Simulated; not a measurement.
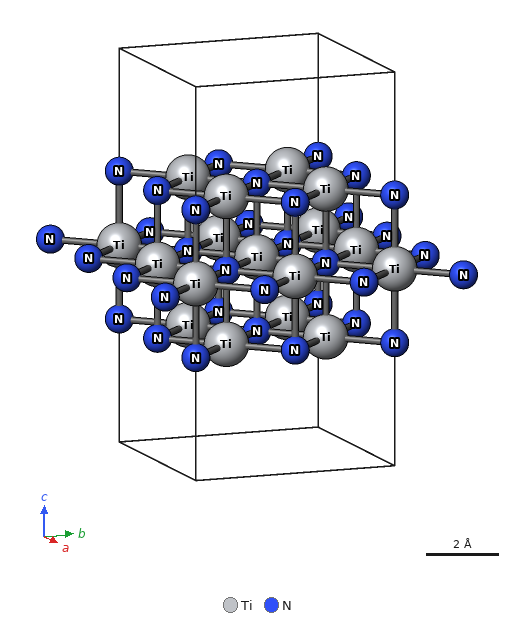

The structure as given in the input (ball-and-stick view of the cell of the calculation, with the vacuum cut short, seen slightly off an axis; bonded neighbours outside the cell are drawn too). An atom can appear more than once, as a periodic image. Near neighbours in the periodic cell (some may lie outside the picture): Ti has 5 N at 2.10 Å; N has 5 Ti at 2.10 Å; Ti has 6 N at 2.10 Å; N has 6 Ti at 2.10 Å.

Geometry relaxation, with input and output: TiN (part 1 of 3)

The run: geometry relaxation of TiN (slab, 24 atoms in the cell). Method and program: DFT PBE+D3(BJ), scalar-relativistic, plane waves, PAW, no spin polarisation.

The structure derives from an entry of the Crystallography Open Database. The input holds or restrains some coordinates. It belongs to a series of runs on one base structure; here: clean slab, lower planes held.

**The input**
```yaml
crystal:
  lattice:
    - [5.9476498275, 0.0, 0.0]
    - [0.0, 5.9476498275, 0.0]
    - [0.0, 0.0, 20.2056235252]
  atoms:
    - { symbol: Ti, position: [0.25, 0.25, 0.3959293803] }
    - { symbol: Ti, position: [0.25, 0.75, 0.3959293803] }
    - { symbol: Ti, position: [0.75, 0.25, 0.3959293803] }
    - { symbol: Ti, position: [0.75, 0.75, 0.3959293803] }
    - { symbol: "N", position: [0.5, 0.5, 0.3959293803] }
    - { symbol: "N", position: [0.5, 0.0, 0.3959293803] }
    - { symbol: "N", position: [0.0, 0.5, 0.3959293803] }
    - { symbol: "N", position: [0.0, 0.0, 0.3959293803] }
    - { symbol: Ti, position: [0.5, 0.5, 0.5] }
    - { symbol: Ti, position: [0.5, 0.0, 0.5] }
    - { symbol: Ti, position: [0.0, 0.5, 0.5] }
    - { symbol: Ti, position: [0.0, 0.0, 0.5] }
    - { symbol: "N", position: [0.75, 0.75, 0.5] }
    - { symbol: "N", position: [0.75, 0.25, 0.5] }
    - { symbol: "N", position: [0.25, 0.75, 0.5] }
    - { symbol: "N", position: [0.25, 0.25, 0.5] }
    - { symbol: Ti, position: [0.75, 0.75, 0.6040706197] }
    - { symbol: Ti, position: [0.75, 0.25, 0.6040706197] }
    - { symbol: Ti, position: [0.25, 0.75, 0.6040706197] }
    - { symbol: Ti, position: [0.25, 0.25, 0.6040706197] }
    - { symbol: "N", position: [0.0, 0.0, 0.6040706197] }
    - { symbol: "N", position: [0.0, 0.5, 0.6040706197] }
    - { symbol: "N", position: [0.5, 0.0, 0.6040706197] }
    - { symbol: "N", position: [0.5, 0.5, 0.6040706197] }
basis:
  ecutwfc: 420
kpoints:
  mp_grid: { grid: [3, 3, 1] }
hamiltonian:
  xc: pbe
  dispersion: d3bj
scf:
  occupations: { method: gaussian, width: 0.1 }
output:
  forces: true
  eigenvalues: true
  write_density: true
  write_potential: true
  elf: true
  volumetric_format: npy
relax:
  adjacent_minimum: "off"
  f_tol: 0.03
  max_steps: 70
  constraints: [{ sites: [0, 1, 2, 3, 4, 5, 6, 7] }]
efield:
  axis: 3
  dipole_correction: true
  ramp_width: 0.04
```

Run on 8 threads of Arm Neoverse V1, 24 GiB of memory available, shared host.

Launch command:
```bash
dft run input.yaml --threads 8 --pin off --max-ram 20480MiB --backend cpu --events-out ev --progress --plain --runs-dir out
```

**Log**
```
Engine: dft, aarch64-unknown-linux-gnu
Pseudopotentials: kind: paw
Pseudopotential: Ti, paw, valence charge 12, recommended cutoff 420 eV (normal), Ti.paw
Pseudopotential: N, paw, valence charge 5, recommended cutoff 420 eV (normal), N.paw
Functional definition: PBE
  parameter kappa = 0.804
  parameter beta = 0.06672455060314922
  exchange = pbe_x(kappa = kappa, mu = beta*pi^2/3)
  correlation = pbe_c(beta = beta)
Crystal: 24 atoms, lattice volume = 714.765 Å³
Basis set: ecut = 420 eV, 13859 PW (Γ), exchange–correlation on 80×80×288 points (8 copies of the dense FFT grid, shifted against one another)
Bands: 126, of which v1, the nominal top of the filled ones, is band 102 counted from 1 (101 counted from 0)
Symmetry: 32 space group operations
k-points: 3 of 9
Non-local potential: Ti, projectors of the file, l = 0: 3, l = 1: 2, l = 2: 3, l = 3: 1
Non-local potential: N, projectors of the file, l = 0: 2, l = 1: 2, l = 2: 1
PAW form: soft (Blöchl's): semilocal exchange-correlation on the pseudo side does not see the compensation charge
PAW one-centre angular grid: Ti, 590 points (default); XC on 64 Gauss nodes
PAW one-centre angular grid: N, 110 points (default); XC on 64 Gauss nodes
Initial density: superposition of atomic densities (neutral atoms: chi_scale 0, normalization atom), corrected by the library's trained network
Initial wavefunctions: pseudopotential atomic-orbital guess
Functional: x = pbe(κ = 0.804, μ = 0.2195149727645171), c = pbe(β = 0.06672455060314922)
SCF iter   1: F=—  HF=-34646.250986 eV  |F-HF|=—  |Δ(HF+E_count)|=         —  Δρ=3.02e-3  dr2=4.90e-2  ethr=1.77e-3  p=0.000 e·Å  D=9.40e-14 V/Å  ΔV_dip=-0.00 eV  dr2_dipole=7.17e-6  V_vac-E_F(+/−)=2.81/2.81 eV  ⟨swp⟩=9.3  Hψ=1814  notcnv=0
efield: sawtooth ramp at fractional position 0.9800 (placed from the atoms, in the widest stretch of the axis that holds none; the zero of the levels goes with the place), width 0.0400; the density the first Hamiltonian is built on has a dipole p = 0.000 e·Å; the dipole correction subtracts the counter field D = 9.40e-14 V/Å, which shifts the + side's vacuum level by -0.00 eV against the − side's; the planar-averaged density in the ramp window peaks in size at 1.3e-5 e/Å³
preconditioner: auto → LDOS  [insulator: Δε(μ)=0.300 eV  Ē_g=7.870 eV  σ=0.100 eV  W_gap=0.66  n_scr=130 (ndim 8)  ℏωp=14.4 eV  f_vac=0.615  D(μ)=16.87/eV (n_scr^D=92)  ε∞_Penn≈4.4  β→1.0]
SCF iter   2: F=—  HF=-34646.262259 eV  |F-HF|=—  |Δ(HF+E_count)|=   1.13e-2  Δρ=1.33e-3  dr2=1.12e-2  ethr=2.40e-5  p=-0.000 e·Å  D=-7.02e-5 V/Å  ΔV_dip=0.00 eV  dr2_dipole=7.96e-7  V_vac-E_F(+/−)=2.71/2.71 eV  ⟨swp⟩=3.0  Hψ=804  notcnv=0  defer=11
SCF iter   3: F=—  HF=-34646.261859 eV  |F-HF|=—  |Δ(HF+E_count)|=   4.00e-4  Δρ=5.03e-4  dr2=4.23e-3  ethr=5.49e-6  p=-0.000 e·Å  D=-4.77e-5 V/Å  ΔV_dip=0.00 eV  dr2_dipole=1.21e-6  V_vac-E_F(+/−)=2.70/2.70 eV  ⟨swp⟩=2.7  Hψ=627  notcnv=0  defer=11
SCF iter   4: F=—  HF=-34646.261561 eV  |F-HF|=—  |Δ(HF+E_count)|=   2.98e-4  Δρ=1.31e-4  dr2=3.71e-4  ethr=2.08e-6  p=-0.000 e·Å  D=-3.46e-5 V/Å  ΔV_dip=0.00 eV  dr2_dipole=3.12e-7  V_vac-E_F(+/−)=2.69/2.69 eV  ⟨swp⟩=3.0  Hψ=604  notcnv=0  defer=11
SCF iter   5: F=—  HF=-34646.261625 eV  |F-HF|=—  |Δ(HF+E_count)|=   6.46e-5  Δρ=9.67e-5  dr2=1.87e-4  ethr=1.82e-7  p=-0.000 e·Å  D=-2.14e-5 V/Å  ΔV_dip=0.00 eV  dr2_dipole=3.14e-8  V_vac-E_F(+/−)=2.69/2.69 eV  ⟨swp⟩=2.7  Hψ=524  notcnv=0  defer=5
SCF iter   6: F=-34646.261595 eV  HF=-34646.261611 eV  |F-HF|=1.64e-5  |Δ(HF+E_count)|=   1.44e-5  Δρ=2.19e-5  dr2=2.04e-5  ethr=1.10e-8  p=-0.000 e·Å  D=-1.22e-5 V/Å  ΔV_dip=0.00 eV  dr2_dipole=1.00e-8  V_vac-E_F(+/−)=2.70/2.70 eV  ⟨swp⟩=26.7  Hψ=4024  notcnv=0
SCF 1 converged in 6 iterations: F = -34646.261595 eV  dr2 = 2.04e-5
  greatest PAW one-centre occupation: 0.999 electrons in one spin orbital (limit 2), on the Ti atom at site 11 (counted from 0), in its partial waves of l = 0
relax step   1: F+E_penalty+E_count = -34646.26159465 eV  Δ(F+E_penalty+E_count) = +0.000e0 eV  max|allowed force component| = 1.747e0 eV/Å  Δτ_max = 0.0000 Å  (6 SCF iters, dr2 threshold 2.25e-5 eV, accepted)
Initial density: handed on by an earlier stage of this run
Initial wavefunctions: those handed on with the density
iter 1 solved again at ethr=2.74e-4 eV; its pass at ethr=3.10e-3 eV (dr2=5.59e-1 eV) is discarded
SCF iter   1: F=—  HF=-34646.905243 eV  |F-HF|=—  |Δ(HF+E_count)|=         —  Δρ=5.68e-3  dr2=6.36e-1  ethr=2.74e-4  p=-0.000 e·Å  D=-9.37e-6 V/Å  ΔV_dip=0.00 eV  dr2_dipole=1.01e-1  V_vac-E_F(+/−)=2.80/2.80 eV  ⟨swp⟩=1.7  Hψ=1274  notcnv=0  defer=28
efield: sawtooth ramp at fractional position 0.9800 (handed on by an earlier solve), width 0.0400; the density the first Hamiltonian is built on has a dipole p = -0.000 e·Å; the dipole correction subtracts the counter field D = -9.37e-6 V/Å, which shifts the + side's vacuum level by +0.00 eV against the − side's; the planar-averaged density in the ramp window peaks in size at 6.3e-6 e/Å³
eigensolver tolerance schedule calibrated: the retry pair's looser diagonalisation under-reported the residual by θ = 0.12 (0.11/decade); ethr = c·dr2/N_el runs at the constant in force after the calibration composes with the one it found (an armed cap, an earlier calibration), c = 7.6e-2
preconditioner: auto → LDOS  [metal: Δε(μ)=0.035 eV  Ē_g=7.955 eV  σ=0.100 eV  W_gap=0.19  n_scr=130 (ndim 8)  ℏωp=14.4 eV  f_vac=0.618  D(μ)=16.09/eV (n_scr^D=92)  β→1.0]
SCF iter   2: F=—  HF=-34646.876128 eV  |F-HF|=—  |Δ(HF+E_count)|=   2.91e-2  Δρ=3.52e-3  dr2=9.06e-2  ethr=2.36e-4  p=-0.027 e·Å  D=-6.92e-3 V/Å  ΔV_dip=0.14 eV  dr2_dipole=2.00e-3  V_vac-E_F(+/−)=2.74/2.60 eV  ⟨swp⟩=2.3  Hψ=533  notcnv=0  defer=28
SCF iter   3: F=—  HF=-34646.876182 eV  |F-HF|=—  |Δ(HF+E_count)|=   5.48e-5  Δρ=2.86e-3  dr2=9.73e-2  ethr=3.36e-5  p=-0.019 e·Å  D=-4.69e-3 V/Å  ΔV_dip=0.09 eV  dr2_dipole=2.17e-3  V_vac-E_F(+/−)=2.73/2.63 eV  ⟨swp⟩=2.7  Hψ=620  notcnv=0  defer=36
SCF iter   4: F=—  HF=-34646.863224 eV  |F-HF|=—  |Δ(HF+E_count)|=   1.30e-2  Δρ=5.80e-4  dr2=3.55e-3  ethr=3.36e-5  p=-0.021 e·Å  D=-5.21e-3 V/Å  ΔV_dip=0.11 eV  dr2_dipole=7.96e-5  V_vac-E_F(+/−)=2.72/2.61 eV  ⟨swp⟩=2.0  Hψ=562  notcnv=0  defer=30
SCF iter   5: F=—  HF=-34646.862976 eV  |F-HF|=—  |Δ(HF+E_count)|=   2.48e-4  Δρ=2.11e-4  dr2=8.61e-4  ethr=1.32e-6  p=-0.021 e·Å  D=-5.40e-3 V/Å  ΔV_dip=0.11 eV  dr2_dipole=2.21e-4  V_vac-E_F(+/−)=2.71/2.60 eV  ⟨swp⟩=2.7  Hψ=718  notcnv=0  defer=30
SCF iter   6: F=—  HF=-34646.862949 eV  |F-HF|=—  |Δ(HF+E_count)|=   2.71e-5  Δρ=6.79e-5  dr2=1.13e-4  ethr=3.19e-7  p=-0.020 e·Å  D=-5.10e-3 V/Å  ΔV_dip=0.10 eV  dr2_dipole=2.73e-5  V_vac-E_F(+/−)=2.71/2.61 eV  ⟨swp⟩=2.0  Hψ=456  notcnv=0  defer=30
SCF iter   7: F=-34646.862950 eV  HF=-34646.862954 eV  |F-HF|=3.55e-6  |Δ(HF+E_count)|=   5.25e-6  Δρ=1.74e-5  dr2=4.18e-6  ethr=3.71e-8  p=-0.020 e·Å  D=-4.98e-3 V/Å  ΔV_dip=0.10 eV  dr2_dipole=1.11e-6  V_vac-E_F(+/−)=2.71/2.61 eV  ⟨swp⟩=32.0  Hψ=4215  notcnv=0
SCF 2 converged in 7 iterations: F = -34646.862950 eV  dr2 = 4.18e-6
relax step   2: F+E_penalty+E_count = -34646.86295029 eV  Δ(F+E_penalty+E_count) = -6.014e-1 eV  max|allowed force component| = 5.667e-1 eV/Å  Δτ_max = 0.1066 Å  (7 SCF iters, dr2 threshold 1.00e-4 eV, accepted)
SCF iter   1: F=—  HF=-34646.999668 eV  |F-HF|=—  |Δ(HF+E_count)|=         —  Δρ=5.06e-3  dr2=6.21e-1  ethr=1.92e-3  p=-0.020 e·Å  D=-4.98e-3 V/Å  ΔV_dip=0.10 eV  dr2_dipole=8.54e-2  V_vac-E_F(+/−)=2.78/2.68 eV  ⟨swp⟩=3.7  Hψ=706  notcnv=0  defer=40
efield: sawtooth ramp at fractional position 0.9800 (handed on by an earlier solve), width 0.0400; the density the first Hamiltonian is built on has a dipole p = -0.020 e·Å; the dipole correction subtracts the counter field D = -4.98e-3 V/Å, which shifts the + side's vacuum level by +0.10 eV against the − side's; the planar-averaged density in the ramp window peaks in size at 3.9e-6 e/Å³
preconditioner: auto → LDOS  [metal: Δε(μ)=0.035 eV  Ē_g=7.997 eV  σ=0.100 eV  W_gap=0.19  n_scr=130 (ndim 8)  ℏωp=14.4 eV  f_vac=0.622  D(μ)=18.66/eV (n_scr^D=120)  β→1.0]
SCF iter   2: F=—  HF=-34646.969029 eV  |F-HF|=—  |Δ(HF+E_count)|=   3.06e-2  Δρ=3.43e-3  dr2=1.81e-1  ethr=3.04e-4  p=-0.043 e·Å  D=-1.08e-2 V/Å  ΔV_dip=0.22 eV  dr2_dipole=2.87e-2  V_vac-E_F(+/−)=2.83/2.61 eV  ⟨swp⟩=2.3  Hψ=620  notcnv=0  defer=36
SCF iter   3: F=—  HF=-34646.971106 eV  |F-HF|=—  |Δ(HF+E_count)|=   2.08e-3  Δρ=3.55e-3  dr2=1.22e-1  ethr=8.88e-5  p=-0.052 e·Å  D=-1.32e-2 V/Å  ΔV_dip=0.27 eV  dr2_dipole=7.34e-5  V_vac-E_F(+/−)=2.86/2.59 eV  ⟨swp⟩=2.0  Hψ=534  notcnv=0  defer=36
SCF iter   4: F=—  HF=-34646.952184 eV  |F-HF|=—  |Δ(HF+E_count)|=   1.89e-2  Δρ=8.22e-4  dr2=6.66e-3  ethr=5.99e-5  p=-0.059 e·Å  D=-1.49e-2 V/Å  ΔV_dip=0.30 eV  dr2_dipole=8.99e-5  V_vac-E_F(+/−)=2.87/2.57 eV  ⟨swp⟩=2.0  Hψ=546  notcnv=0  defer=36
SCF iter   5: F=—  HF=-34646.951362 eV  |F-HF|=—  |Δ(HF+E_count)|=   8.22e-4  Δρ=2.90e-4  dr2=1.30e-3  ethr=3.26e-6  p=-0.064 e·Å  D=-1.61e-2 V/Å  ΔV_dip=0.33 eV  dr2_dipole=1.02e-6  V_vac-E_F(+/−)=2.88/2.55 eV  ⟨swp⟩=3.0  Hψ=641  notcnv=0  defer=36
SCF iter   6: F=—  HF=-34646.951423 eV  |F-HF|=—  |Δ(HF+E_count)|=   6.12e-5  Δρ=1.03e-4  dr2=2.09e-4  ethr=6.35e-7  p=-0.067 e·Å  D=-1.71e-2 V/Å  ΔV_dip=0.34 eV  dr2_dipole=1.44e-5  V_vac-E_F(+/−)=2.89/2.54 eV  ⟨swp⟩=2.3  Hψ=401  notcnv=0  defer=36
SCF iter   7: F=-34646.951424 eV  HF=-34646.951434 eV  |F-HF|=9.71e-6  |Δ(HF+E_count)|=   1.07e-5  Δρ=2.60e-5  dr2=1.16e-5  ethr=9.84e-9  p=-0.069 e·Å  D=-1.75e-2 V/Å  ΔV_dip=0.35 eV  dr2_dipole=1.78e-6  V_vac-E_F(+/−)=2.89/2.54 eV  ⟨swp⟩=34.0  Hψ=4168  notcnv=0
SCF 3 converged in 7 iterations: F = -34646.951424 eV  dr2 = 1.16e-5
  Residual-converged pass: ⟨swp⟩=1.0  Hψ=390  notcnv=0  max |occ|·‖R‖ = 6.7e-9 eV (tolerance 1.0e-8 eV)  dr2=1.16e-5  dr2_onsite=3.68e-7  max |Δocc| = 3.7e-11
  greatest PAW one-centre occupation: 0.999 electrons in one spin orbital (limit 2), on the Ti atom at site 19 (counted from 0), in its partial waves of l = 0
relax step   3: F+E_penalty+E_count = -34646.95142400 eV  Δ(F+E_penalty+E_count) = -8.847e-2 eV  max|allowed force component| = 1.288e-1 eV/Å  Δτ_max = 0.0726 Å  (7 SCF iters, dr2 threshold 2.01e-5 eV, accepted)
```
